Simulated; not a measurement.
# Al4In5Sb8 (cell with a defect): what the fields show

The calculation's input:

```
crystal:
  lattice:
    - [4.4775490543, -4.4775490543, -6.3307047653]
    - [4.4775490543, 4.4775490543, 6.3307047653]
    - [-4.4775490543, -4.4775490543, 6.3307047653]
  atoms:
    - { symbol: Al, position: [0.5, 0.5, 0.0] }
    - { symbol: Al, position: [0.0, 0.5, 0.5] }
    - { symbol: Al, position: [0.0, 0.0, 0.0] }
    - { symbol: Al, position: [0.5, 0.0, 0.5] }
    - { symbol: In, position: [0.5, 0.5, 0.5] }
    - { symbol: In, position: [0.0, 0.5, 0.0] }
    - { symbol: In, position: [0.0, 0.0, 0.5] }
    - { symbol: In, position: [0.5, 0.0, 0.0] }
    - { symbol: Sb, position: [0.75, 0.6167466709, 0.3667466709] }
    - { symbol: Sb, position: [0.25, 0.6167466709, 0.8667466709] }
    - { symbol: Sb, position: [0.25, 0.1167466709, 0.3667466709] }
    - { symbol: Sb, position: [0.75, 0.1167466709, 0.8667466709] }
    - { symbol: Sb, position: [0.75, 0.6332533291, 0.8832533291] }
    - { symbol: Sb, position: [0.25, 0.6332533291, 0.3832533291] }
    - { symbol: Sb, position: [0.25, 0.1332533291, 0.8832533291] }
    - { symbol: Sb, position: [0.75, 0.1332533291, 0.3832533291] }
    - { symbol: In, position: [0.7425999068, 0.3665612531, 0.1388034747], spin: 1.0 }
basis:
  ecutwfc: 420
  xc_grid: 2
kpoints:
  mp_grid: { grid: [3, 3, 3], shift: [0.0, 0.0, 0.0] }
hamiltonian:
  xc: pbesol
scf:
  occupations: { method: gaussian, width: 0.02 }
output:
  forces: true
  stress: false
  eigenvalues: true
  populations: true
  write_density: true
  write_potential: true
  elf: true
  volumetric_format: npy
magnetization:
  spin_polarized: true
relax:
  adjacent_minimum: "off"
  f_tol: 0.02
  max_steps: 60
```

Command:

```sh
dft run input.yaml --threads 4 --pin off --max-ram 10240MiB --backend cpu --events-out ev --progress --plain --runs-dir out
```

The fields are those of the run's last geometry, not of the input's.

The program warned that a starting moment wasn't kept; spin-polarised, but the moments vanished.

Computed with DFT PBEsol, scalar-relativistic, plane waves, PAW.

Core electrons are frozen (PAW), and the valence fields are smoothed inside the atomic spheres.

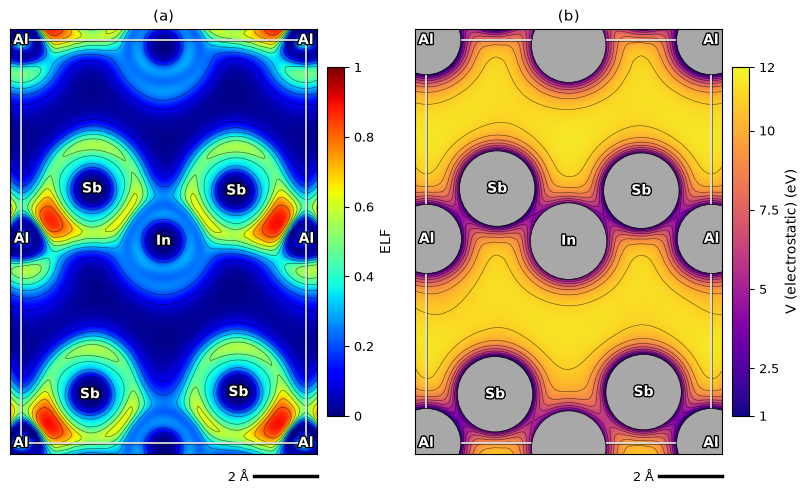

Figure 1. (a) electron localisation function; (b) electrostatic potential energy of an electron on the (011) plane of the calculation cell. Grey discs cover the atomic cores in the potential map.

Q: Interpret the plot.

A:
- The plane passes through Al, In and Sb nuclei.
- Atoms just off the plane (In, 0.3 Å away) can leave unmarked features too.
- Al–Sb (2.65 Å): the ELF peaks at about 0.90 between the atoms.
- Al–Sb (2.68 Å): the ELF is about 0.80 at the midpoint.
- Al–Sb (2.72 Å): the ELF peaks at about 0.85 between the atoms.
- In–Sb (2.78 Å): the ELF peaks at about 0.65 between the atoms.
- Outside the cores the potential energy rises away from the atoms and is highest about 2.7 Å from the nearest atoms; its zero is arbitrary.

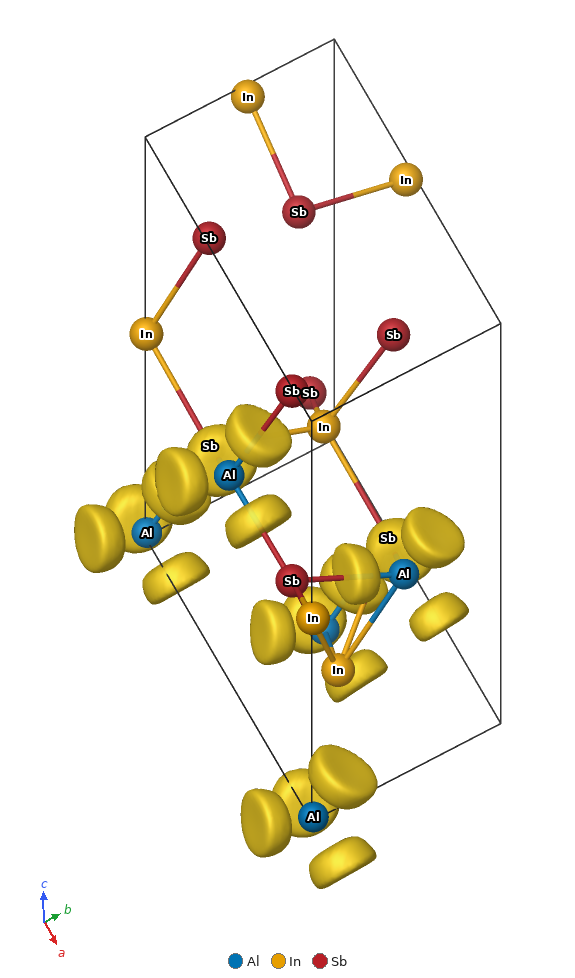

Figure 2. Isosurface of the electron localisation function at 0.7 (yellow), seen slightly off an axis. Core shells and regions of very low density are left out. Sticks mark near contacts.

Q: What do the ELF domains correspond to?

A: The ELF exceeds this value in 16 regions between bonded Al–Sb atoms, counted in one cell of 17 atoms. Regions shared between cells count once. Profiles from the grid: Al–Sb (2.63 Å): the ELF peaks at about 0.90 between the atoms. In–Sb (2.74 Å): the ELF reaches about 0.60 near the midpoint.

Q: Does the calculation make it a metal, or give it a gap?

A: It has no gap at the Fermi level in this calculation.

The PBEsol relaxation behind this (17 atoms in its input) took 4.1 min of wall time on 4 threads of virtual AMD Turin (Zen 5), with a peak memory of 2.3 GiB. The host was shared with other jobs. The program was a development build.
